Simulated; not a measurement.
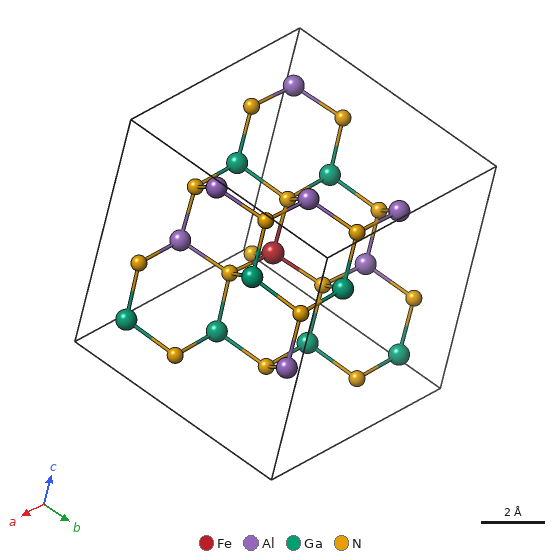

A ball-and-stick rendering, viewed from a general direction. The box is the supercell; atoms on or close to its faces, edges and corners are drawn wherever they repeat. The host is AlGaN₂, in a cell of 32 sites, and the cell carries a charge of +1.

> Which defect is modelled here, and what are its neighbours?

Iron on an aluminium site (a substitutional impurity). It is bonded to four N in a distorted tetrahedral arrangement at about 1.9 Å.

Calculation details: DFT PBE, scalar-relativistic, plane waves, PAW; a 420 eV plane-wave basis, k-grid 2×2×2, Gaussian smearing of 0.01 eV, collinear spins.

> Does the calculation give a net moment?

Yes, 4.0 μB in the cell.

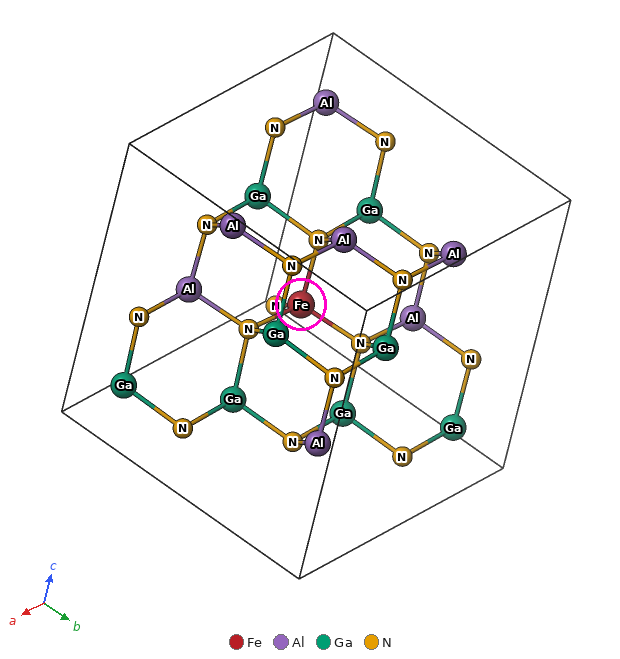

The same cell with a ring at the defect's site.

The atoms were relaxed in the host's cell with DFT PBE, scalar-relativistic, plane waves, PAW.

Time and hardware: the PBE relaxation behind this (32 atoms in its input) took 17 s on 4 threads of Intel Xeon 6975P-C (Granite Rapids), with a peak memory of 1.4 GiB. The machine was shared, and the program was a development build.
